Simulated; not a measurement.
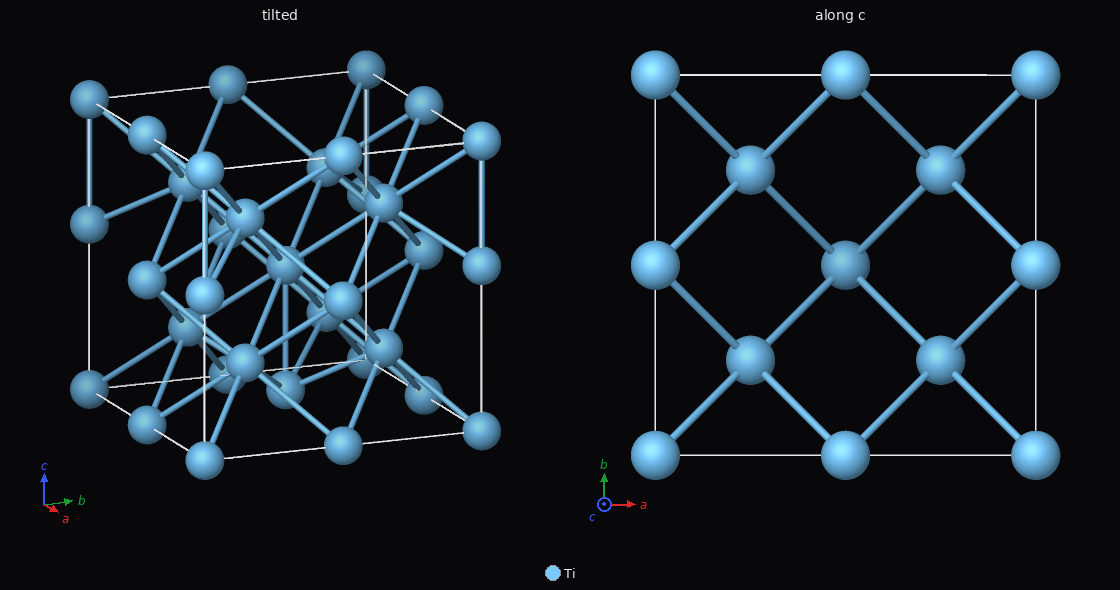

Crystal structure, ball-and-stick style, seen slightly off an axis and along the c axis. The edges of the conventional unit cell are marked.

Cell dimensions are a = 6.42 Å, b = 6.42 Å, c = 6.42 Å, α = 90.00°, β = 90.00°, γ = 90.00°.

Question: How many atoms make up the cell?

Answer: 16 (titanium), counting shared atoms by their share.

Question: Which of the Bravais lattices applies?

Answer: Body-centred tetragonal.

Question: Does the bonding give isolated units, chains, sheets or a framework?

Answer: The bonds build a three-dimensional framework.

The structure comes from a measured structure from the Crystallography Open Database. The cell was then strained or its atoms displaced on purpose. A calculation with the program used it as input.

At this level of theory the run's own cell isn't at rest (force components up to 1.9 eV/Å), so its distances can differ from those at equilibrium, the more so the softer the solid.

Timing: the PBEsol single point behind this (8 atoms in its input) took 70 s (wall time) on 2 threads of virtual AMD Turin (Zen 5), with a peak memory of 1.4 GiB. The host was shared with other jobs. The program was a development build.
